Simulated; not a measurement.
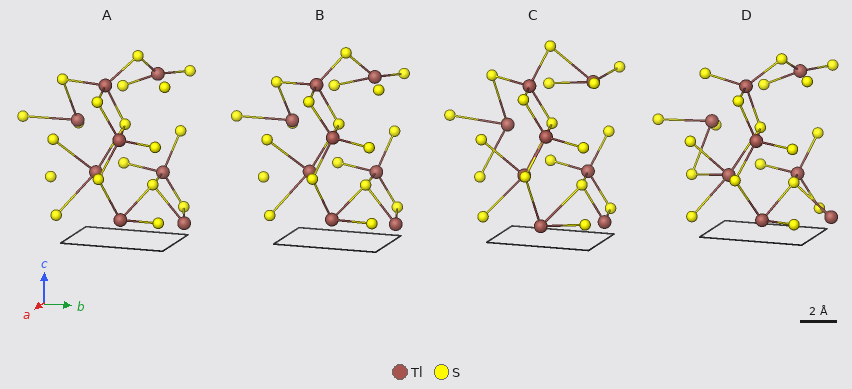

4 geometries from one relaxation of a slab of composition TlS (cut from the I4/mcm phase), in shuffled order. The picture is a ball-and-stick view of the cell of the calculation, outlined in the plane, without the vacuum (origin shifted), seen slightly off an axis.

The slab is the (1 0 1) face of TlS.

All numbers below come from an electronic-structure code, DFT PBE, scalar-relativistic, plane waves, PAW. (plane-wave cutoff 420 eV; k-point mesh 4 × 4 × 1; occupations gaussian; smearing width 0.05 eV; no spin polarisation; dipole correction; atoms relaxed in a fixed cell; force threshold 0.02 eV/Å; at most 60 steps)

Q: Put them in the order of the run, from the start to the converged end.

A: C, B, A, D. They are steps 0, 4, 7, 17, at +2.526 eV per cell of the calculation, +1.003 eV per cell of the calculation, +0.241 eV per cell of the calculation relative to the last. Over 16 accepted moves (17 points after the start) the energy falls by 2.526 eV per cell of the calculation. The largest force component goes from 1 to 0.0095 eV/Å. The line search rejected the trial step at point 12 of the run, counted from 0. The atom that moves furthest relative to the layer's centre is an S atom (1.28 Å at 55° to the normal (−c side)). Largest moves by element: S 1.28 Å, Tl 1.13 Å. The cell stays as it was. Near-neighbour distances that change, for instance: S–Tl 3.441 → 2.454 Å, S–Tl 4.115 → 3.132 Å, S–Tl 3.441 → 2.650 Å, S–Tl 3.441 → 2.900 Å. Among the angles between lasting bonds that change: S–Tl–S 95.7° → 120.0°, S–Tl–S 116.8° → 103.3°, S–Tl–S 116.8° → 104.8°.

Timing: the PBE relaxation behind this (16 atoms in its input) took 8.8 min of wall time on 4 threads of Arm Neoverse V2, with a peak memory of 2.4 GiB. Launch command: `dft run input.yaml --threads 4 --pin off --max-ram 10240MiB --backend cpu --events-out ev --progress --plain --runs-dir out`. The host was shared, and the program was a development build.
